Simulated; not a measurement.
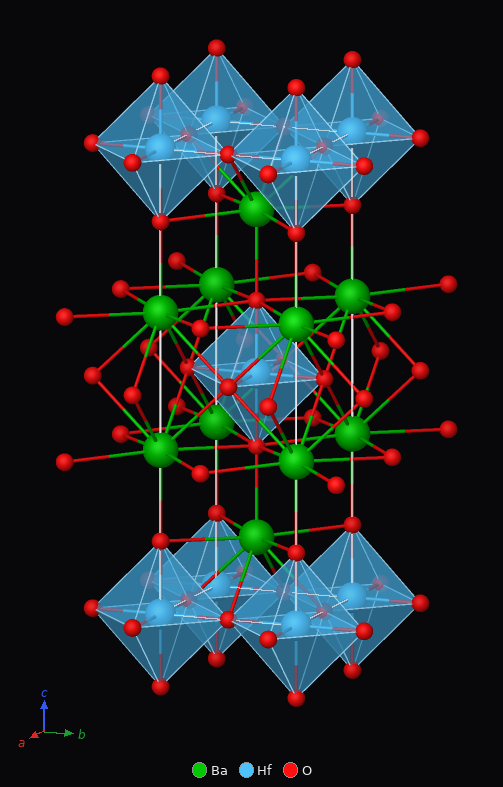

Structure drawing (polyhedral), viewed slightly off an axis. One conventional unit cell is framed, with atoms on its boundary repeated. Some atoms of the next cells are drawn as well.

Ba2HfO4, K₂NiF₄ type, space group I4/mmm (No. 139), a = 4.167 Å, b = 4.167 Å, c = 13.481 Å, α = 90.00°, β = 90.00°, γ = 90.00°. The initial geometry was a structure listed in the Materials Project. Earlier steps of the study, as a rule a relaxation of our own, may have changed the cell and positions, so they can lie some per cent off the listed ones. It went into a calculation with the program.

This one geometry was computed with an electronic-structure code (DFT, plane waves, PAW) at five levels of theory: PBE0, PBE with spin-orbit coupling, HSE06, PBE and r2SCAN. It was relaxed beforehand with r2SCAN.

**Which level gives the highest pressure at this volume, and what does that say about its equilibrium volume?**

Highest: PBE with spin-orbit coupling (2.4 GPa) and PBE (2.5 GPa), which points to the largest equilibrium volume. Lowest, with the smallest volume: PBE0 (-0.4 GPa), HSE06 (-0.4 GPa) and r2SCAN (0.0 GPa). Levels within 0.5 GPa of each other can't be told apart.

**How does the band gap change with the level of theory?**

PBE with spin-orbit coupling: a gap of 3.45 eV, indirect; PBE: a gap of 3.45 eV, indirect; r2SCAN: a gap of 3.84 eV, indirect; HSE06: a gap of 4.85 eV, indirect; PBE0: a gap of 5.59 eV, indirect.

**Collect the results in a table.**

| level | cutoff (eV) | k-mesh of the run's cell | gap (eV) | pressure (GPa) |
| --- | --- | --- | --- | --- |
| PBE0 | 420 | 6×6×6 | 5.59 | -0.4 |
| PBE with spin-orbit coupling | 420 | 8×8×8 | 3.45 | 2.4 |
| HSE06 | 420 | 6×6×6 | 4.85 | -0.4 |
| PBE | 420 | 8×8×8 | 3.45 | 2.5 |
| r2SCAN | 500 | 8×8×8 | 3.84 | 0.0 |

Gaps are taken on the k-mesh, the band path or extra points of each run.

Cost: 5 timed runs behind this (inputs of 7 atoms) took 8.5 s to 7.4 min of wall time each (median 54 s), on 4 threads of Arm Neoverse V2. Of these: PBE band structure, 8.5 s; r2SCAN single point, 16 s; HSE06 single point, 7.3 min; PBE0 single point, 7.4 min. Launch command: `dft run input.yaml --threads 4 --pin off --max-ram 6451MiB --backend cpu --events-out ev --progress --plain --runs-dir out`. This isn't a like-for-like benchmark. The hosts were shared with other jobs. The program was a development build.
